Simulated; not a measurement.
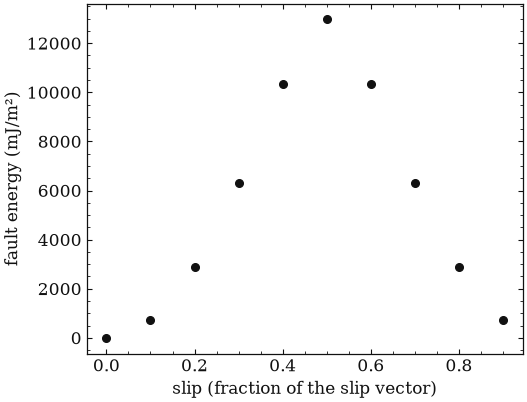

The figure shows the fault energy against slip for C, space group R-3m (No. 166).

The given structure:
```yaml
crystal:
  lattice:
    - [-2.51134, 0.00000, 0.00000]
    - [-1.25567, -2.17488, 0.00000]
    - [1.25567, 0.72496, 10.33600]
  atoms:
    - { symbol: C, position: [0.02482, 0.02482, 0.87415] }
    - { symbol: C, position: [0.97518, 0.97518, 0.72525] }
    - { symbol: C, position: [0.10870, 0.10870, 0.12579] }
    - { symbol: C, position: [0.89130, 0.89130, 0.47361] }
    - { symbol: C, position: [0.15837, 0.15837, 0.27481] }
    - { symbol: C, position: [0.84163, 0.84163, 0.32459] }
    - { symbol: C, position: [0.37485, 0.37485, 0.92426] }
    - { symbol: C, position: [0.62515, 0.62515, 0.67514] }
    - { symbol: C, position: [0.42533, 0.42533, 0.07570] }
    - { symbol: C, position: [0.57467, 0.57467, 0.52370] }
```

Calculation: rigid slide of a crystal across a plane by tilting cell vector c, one fault a cell, unrelaxed, by plane-wave density functional theory with PAW datasets, free energies less that of the undisturbed cell; scalar-relativistic. Level: r2SCAN, no spin polarisation.

wave cutoff 500 eV; k mesh 10×10×3; occupations Gaussian; smearing width 0.05 eV; k shift (0, 0, 0) (mesh steps); start relaxed; height of the cut 0 (fraction of cell vector c); slip vector (1, 0) (multiples of cell vectors a and b).

The points at slip 0.6, 0.7, 0.8 and 0.9 follow from computed ones by symmetry.

Question: How high is the barrier to slip, and is there a metastable fault?

Answer: The highest fault energy among the points, a lower bound to the barrier to rigid slip along this vector, is 13000 mJ/m² at slip 0.5; no local minimum, hence no metastable fault, shows among the points.

Question: What does the calculation give for the spacing at cut?

Answer: 1.56 Å.

Keep in mind: gap closes along the scan on a mesh chosen for the insulator; odd k mesh can miss points on the zone edge.

Timing: 6 of the runs behind this (r2SCAN single point; inputs of 10 atoms) needed 8.2 to 25 s of wall time each (median 22 s), on 2 threads of Intel Xeon Platinum 8375C (Ice Lake). Launch command: `dft run input.yaml --threads 2 --pin off --max-ram 5120MiB --backend cpu --events-out ev --progress --plain --runs-dir out`. The hosts were shared, so the times are rough. The program was a development build.
